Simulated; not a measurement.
ZrSi₂: geometry relaxation (part 2 of 2)

The same run, continued: ZrSi₂ (Cmcm, 6 atoms in the cell); DFT PBE, scalar-relativistic, plane waves, PAW, no spin polarisation; cutoff 420 eV, 10×10×10 k-mesh, Gaussian smearing of 0.1 eV. The structure derives from an entry of the Crystallography Open Database.

Geometry of the input (Å; fractional positions):
```
1.8530  -7.3675  0.0000
1.8530  7.3675  0.0000
0.0000  0.0000  3.6720
Zr 0.8946  0.1054  0.7500
Zr 0.1054  0.8946  0.2500
Si 0.5522  0.4478  0.7500
Si 0.4478  0.5522  0.2500
Si 0.2496  0.7504  0.7500
Si 0.7504  0.2496  0.2500
```

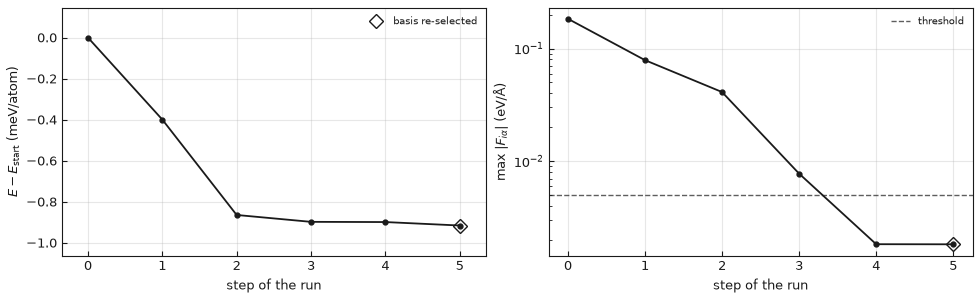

**Figure 1.** Progress of the relaxation, step by step (the first geometry is step 0 here and step 1 in the log). The energy falls by 0.9 meV per atom in 4 geometry steps. Largest force component: 0.18 eV/Å at the start, 0.0018 eV/Å at the end. Pressure: 0.79 GPa at the start and 0.00 GPa at the end. The largest moves relative to the cell, 0.013 Å, are those of Si3 and Si4. Largest moves by element: Si 0.013 Å, Zr 0.001 Å. The volume changes by +0.5 %, with a 3.706 → 3.705 Å (0.0 %), b 14.735 → 14.788 Å (+0.4 %), c 3.672 → 3.679 Å (+0.2 %). Among the contacts that change: Si3–Si4 2.395 → 2.419 Å, Zr1–Si6 2.808 → 2.825 Å, Zr1–Si3 2.971 → 2.987 Å. The space group stays Cmcm (No. 63). A last SCF at the same geometry on a re-selected plane-wave basis shifts the energy by next to nothing (0.0 meV per atom). (Atoms are counted from 1 in the order of the input.)

```
basis re-selected at this cell: Δ(F+E_penalty+E_count) = -1.010e-4 eV, ΔP = +0.001 GPa vs the last step (what re-selecting the basis moved, of the pressure what is left beyond the Pulay correction that the steps carried, after the strain that the cell walked since its last selection, with what the two solves' SCF thresholds leave and, on support functions, any second-order correction that the steps lacked; it is no measure of the basis error at this ecutwfc). This SCF's stress stands 3.34e-2 GPa from its target on what of the cell is left free (relax.cell.stress_tol is 5.00e-2 GPa) and its largest allowed force component is 1.83e-3 eV/Å (relax.f_tol is 5.00e-3 eV/Å): within both
SCF converged after 4 iterations
Free energy (F): -10914.904650 eV
Harris-Foulkes:  -10914.904650 eV  (|F-HF|=0.00e0)
Internal energy: -10914.897805 eV  (E = F + TS)
E sigma→0 (E₀):  -10914.901228 eV
Entropy (-TS):   -0.006845 eV (-1.141 meV/atom)
Fermi energy:    12.610248 eV
--- Per-component energies (eV) ---
  E_band       = -126.765058
  E_kinetic    = 835.574334
  E_local      = -1530.537808  (includes V_loc(G=0)·N_el)
  E_nonlocal   = 261.309204
  E_hartree    = 526.720384
  E_xc         = -549.688696
  E_vxc        = -576.580727  (∫ρ·V_xc dr)
  E_paw        = -7958.552250  (= ΣΔE_a)
  E_vpaw       = -169.970899  (= ΣTr[D̂ρ^β])
  E_aug_tail   = 0.000074  (compensation charges beyond the density's cutoff)
  E_ewald      = -2499.723048
  E_smearing   = -0.006845  (= −TS)
  E_closure    = -0.000000  (closes the sum)
  Σ components = -10914.904650   (vs F -10914.904650, Δ=0.00e0)
--- Forces (eV/Å), atoms counted from 1 ---
  atom   1  Zr    -0.00000000     0.00080974    -0.00000000
  atom   2  Zr     0.00000000    -0.00080974     0.00000000
  atom   3  Si    -0.00000000    -0.00002097     0.00000000
  atom   4  Si     0.00000000     0.00002097    -0.00000000
  atom   5  Si     0.00000000     0.00183425    -0.00000000
  atom   6  Si    -0.00000000    -0.00183425     0.00000000
  max |Σ_I F_I| component: 1.73e-18 eV/Å
--- Stress (GPa, compression-positive) ---
       -0.033412      -0.000000       0.000000
       -0.000000       0.003971       0.000000
        0.000000       0.000000       0.015370
  P = ⅓ Tr σ = -0.0047 GPa (-0.047 kbar)
--- Band table (eV; the first three rows and the last of 186) ---
  k-point 0: bands = ["-36.1807", "-36.1687", "-14.4109", "-14.2714", "-14.2500", "-14.2498", "-14.2204", "-14.1833", "0.4788", "2.1603", "4.7635", "8.9937", "9.5795", "9.6792", "9.8353", "10.1630", "10.2141", "10.2422", "10.2974", "12.5206", "13.7183", "13.9988", "14.0104", "14.1933", "14.7081", "14.9173"]
  k-point 1: bands = ["-36.1795", "-36.1680", "-14.4059", "-14.2692", "-14.2601", "-14.2487", "-14.2283", "-14.2004", "0.5982", "2.2456", "4.8844", "8.2818", "8.7567", "9.7593", "9.9036", "10.2159", "10.2647", "10.3956", "10.8314", "12.9704", "13.1340", "13.5465", "13.7240", "14.4049", "15.0065", "15.2128"]
  k-point 2: bands = ["-36.1762", "-36.1665", "-14.3935", "-14.2968", "-14.2632", "-14.2458", "-14.2436", "-14.2395", "0.9505", "2.5008", "5.2031", "7.0723", "7.5530", "9.8911", "10.0852", "10.2079", "10.2873", "10.5606", "11.5374", "12.3706", "12.8874", "13.2844", "13.7526", "14.4106", "15.1223", "15.4395"]
  k-point 185: bands = ["-36.1651", "-36.1651", "-14.4083", "-14.4083", "-14.2788", "-14.2788", "-14.2429", "-14.2429", "3.5064", "3.5064", "3.8043", "3.8043", "8.8264", "8.8264", "9.6649", "9.6649", "10.4201", "10.4201", "11.7136", "11.7136", "12.6564", "12.6564", "14.8771", "14.8771", "15.5590", "15.5590"]
--- Relaxed structure (5 steps of the walk, 5 accepted, 1 SCFs on fresh bases) ---
  F+E_penalty+E_count = -10914.90464996 eV   max|allowed force component| = 1.834e-3 eV/Å   (the final SCF, on the basis selected at the relaxed cell)
  cell:  # Å, volume = 100.7924 Å³
    - [1.852590331049686, -7.394013065900056, -2.2594374606952722e-18]
    - [1.852590331049686, 7.394013065900056, 2.259437460695273e-18]
    - [7.61150292288108e-34, 1.1261152841089976e-18, 3.679072040702208]
  atoms:
    - { symbol: Zr, position: [0.8946665394179083, 0.10533346058209164, 0.75] }
    - { symbol: Zr, position: [0.10533346058209164, 0.8946665394179083, 0.24999999999999997] }
    - { symbol: Si, position: [0.553099944672618, 0.446900055327382, 0.75] }
    - { symbol: Si, position: [0.446900055327382, 0.553099944672618, 0.24999999999999997] }
    - { symbol: Si, position: [0.25031230526815945, 0.7496876947318405, 0.75] }
    - { symbol: Si, position: [0.7496876947318405, 0.25031230526815945, 0.24999999999999997] }
```

**Trajectory as extended XYZ (Å, eV, eV/Å), 6 frames, from step=1 to step=6**
```
6
Lattice="1.8530 -7.3675 0.0000 1.8530 7.3675 0.0000 0.0000 0.0000 3.6720" Properties=species:S:1:pos:R:3:forces:R:3 step=1 energy=-10914.89916 pressure_GPa=0.79
Zr    1.8530   -5.8144    2.7540    0.0000  -0.0463   0.0000
Zr    1.8530    5.8144    0.9180    0.0000   0.0463   0.0000
Si    1.8530   -0.7692    2.7540    0.0000  -0.1837   0.0000
Si    1.8530    0.7692    0.9180    0.0000   0.1837   0.0000
Si    1.8530    3.6896    2.7540    0.0000  -0.0920   0.0000
Si    1.8530   -3.6896    0.9180    0.0000   0.0920   0.0000
6
Lattice="1.8493 -7.4387 0.0000 1.8493 7.4387 0.0000 0.0000 0.0000 3.6813" Properties=species:S:1:pos:R:3:forces:R:3 step=2 energy=-10914.90155 pressure_GPa=-0.48
Zr    1.8493   -5.8722    2.7610    0.0000   0.0717   0.0000
Zr    1.8493    5.8722    0.9203    0.0000  -0.0717   0.0000
Si    1.8493   -0.7774    2.7610    0.0000  -0.0789   0.0000
Si    1.8493    0.7774    0.9203    0.0000   0.0789   0.0000
Si    1.8493    3.7110    2.7610    0.0000   0.0381   0.0000
Si    1.8493   -3.7110    0.9203    0.0000  -0.0381   0.0000
6
Lattice="1.8523 -7.4005 0.0000 1.8523 7.4005 0.0000 0.0000 0.0000 3.6789" Properties=species:S:1:pos:R:3:forces:R:3 step=3 energy=-10914.90434 pressure_GPa=-0.04
Zr    1.8523   -5.8406    2.7592    0.0000  -0.0028   0.0000
Zr    1.8523    5.8406    0.9197    0.0000   0.0028   0.0000
Si    1.8523   -0.7814    2.7592    0.0000  -0.0411   0.0000
Si    1.8523    0.7814    0.9197    0.0000   0.0411   0.0000
Si    1.8523    3.6951    2.7592    0.0000   0.0068   0.0000
Si    1.8523   -3.6951    0.9197    0.0000  -0.0068   0.0000
6
Lattice="1.8517 -7.3942 0.0000 1.8517 7.3942 0.0000 0.0000 0.0000 3.6799" Properties=species:S:1:pos:R:3:forces:R:3 step=4 energy=-10914.90454 pressure_GPa=0.02
Zr    1.8517   -5.8369    2.7599    0.0000   0.0078   0.0000
Zr    1.8517    5.8369    0.9200    0.0000  -0.0078   0.0000
Si    1.8517   -0.7854    2.7599    0.0000   0.0043   0.0000
Si    1.8517    0.7854    0.9200    0.0000  -0.0043   0.0000
Si    1.8517    3.6935    2.7599    0.0000  -0.0042   0.0000
Si    1.8517   -3.6935    0.9200    0.0000   0.0042   0.0000
6
Lattice="1.8526 -7.3940 0.0000 1.8526 7.3940 0.0000 0.0000 0.0000 3.6791" Properties=species:S:1:pos:R:3:forces:R:3 step=5 energy=-10914.90455 pressure_GPa=-0.01
Zr    1.8526   -5.8363    2.7593    0.0000   0.0008   0.0000
Zr    1.8526    5.8363    0.9198    0.0000  -0.0008   0.0000
Si    1.8526   -0.7852    2.7593    0.0000   0.0000   0.0000
Si    1.8526    0.7852    0.9198    0.0000   0.0000   0.0000
Si    1.8526    3.6924    2.7593    0.0000   0.0018   0.0000
Si    1.8526   -3.6924    0.9198    0.0000  -0.0018   0.0000
6
Lattice="1.8526 -7.3940 0.0000 1.8526 7.3940 0.0000 0.0000 0.0000 3.6791" Properties=species:S:1:pos:R:3:forces:R:3 step=6 energy=-10914.90465 pressure_GPa=-0.00
Zr    1.8526   -5.8363    2.7593    0.0000   0.0008   0.0000
Zr    1.8526    5.8363    0.9198    0.0000  -0.0008   0.0000
Si    1.8526   -0.7852    2.7593    0.0000   0.0000   0.0000
Si    1.8526    0.7852    0.9198    0.0000   0.0000   0.0000
Si    1.8526    3.6924    2.7593    0.0000   0.0018   0.0000
Si    1.8526   -3.6924    0.9198    0.0000  -0.0018   0.0000
```

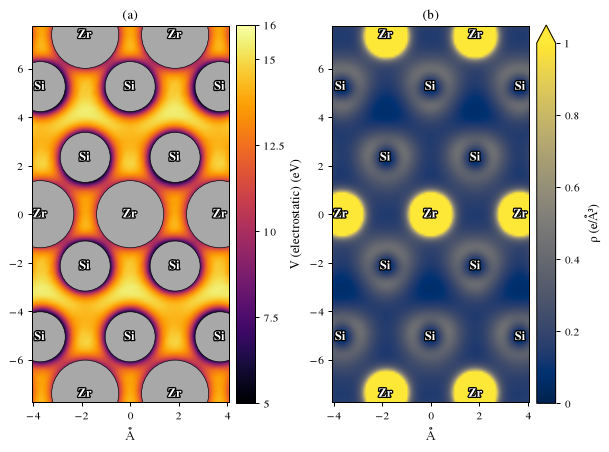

**Figure 2.** (a) electrostatic potential energy of an electron; (b) valence electron density on the (001) plane of the conventional cell. Grey discs, where drawn, cover atomic cores. The section cuts through Zr and Si sites. Zr–Si (2.83 Å): ρ is about 0.27 e/Å³ halfway. Zr–Si (2.99 Å): ρ is about 0.21 e/Å³ halfway. Away from the nuclei the density in this plane falls to 0.07 e/Å³ at its lowest. Outside the cores the potential energy rises away from the atoms and is highest about 1.9 Å from the nearest atoms; outside the discs it spans about 10 eV, and its zero is arbitrary. The plotted fields are those of the smooth pseudo-waves, so they aren't physical inside the PAW spheres.

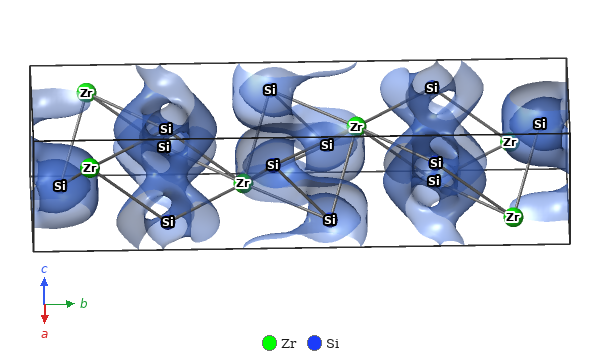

**Figure 3.** Isosurface of the electron localisation function at 0.65 (blue), seen at an oblique angle. Core shells and regions of very low density are left out. Sticks mark near contacts. The outline is the cell set on symmetry axes. Along the contacts the grid gives the following. Si–Si (2.42 Å): the ELF peaks at about 0.75 between the atoms (a covalent bond). Zr–Si (2.72 Å): the ELF is about 0.35 at the midpoint (no shared pair; the contact is polar).

**Results in brief**

| quantity | value |
| --- | --- |
| outcome | converged |
| space group (tolerance 0.01 Å) | Cmcm (63) |
| electrons treated | 40 |
| free energy | −10914.9046 eV |
| Fermi energy | 12.610 eV |
| gap on the k-point mesh | none (metallic) |
| pressure | 0.00 GPa |
| final volume | 100.79 Å³ |
| largest force (length of the vector) at the end | 0.002 eV/Å |
| final cell | a = 7.623 Å, b = 7.623 Å, c = 3.679 Å, α = 90.00°, β = 90.00°, γ = 151.87° |
| wall time | 65 s (CPU time 2.1 min) |
| peak memory | 0.72 GiB |
